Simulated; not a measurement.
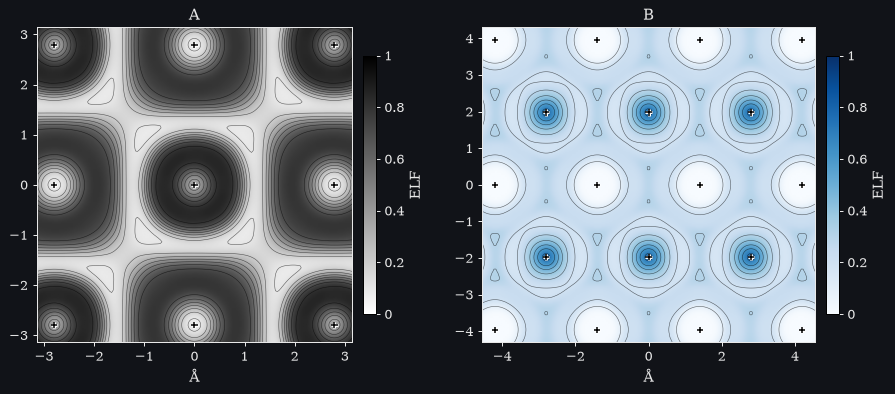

The electron localisation function of 2 systems, each on a plane through atoms (crosses mark nuclei in the plane).

Computed with DFT LDA, scalar-relativistic, plane waves, PAW.

System 1: ZnNi, the (110) plane of the conventional cell. Space group Pm-3m; computed pressure about 2 GPa in this cell; computed without spin polarisation.

System 2: YSe, the (001) plane of the conventional cell. Space group Fm-3m; computed pressure about 3 GPa in this cell; computed without spin polarisation.

```
CELL_PARAMETERS angstrom
5.58811 0.00000 0.00000
0.00000 5.58811 0.00000
0.00000 0.00000 5.58811
ATOMIC_POSITIONS crystal
Y 0.00000 0.00000 0.00000
Y 0.50000 0.50000 0.00000
Y 0.50000 0.00000 0.50000
Y 0.00000 0.50000 0.50000
Se 0.50000 0.00000 0.00000
Se 0.00000 0.50000 0.00000
Se 0.00000 0.00000 0.50000
Se 0.50000 0.50000 0.50000
```

Which map belongs to which system?

Panel A is system 2, YSe: the plane holds Y and Se. Y–Se (2.79 Å): the ELF is about 0.25 at the midpoint; no shared electron pair shows on this line. Panel B is system 1, ZnNi: the plane holds Zn and Ni. Zn–Ni (2.42 Å): the ELF is about 0.25 at the midpoint (no shared electron pair shows on this line).

Time and hardware: of two timed runs behind this (LDA cell relaxation; inputs of 2 atoms), the shorter took 7.9 s of wall time and the longer 34 s, on one thread of Arm Neoverse N1 or Arm Neoverse V2. Launch command: `dft run input.yaml --threads 1 --pin off --max-ram 3072MiB --backend cpu --events-out ev --progress --plain --runs-dir out`. The hosts were shared with other jobs. The program was a development build.
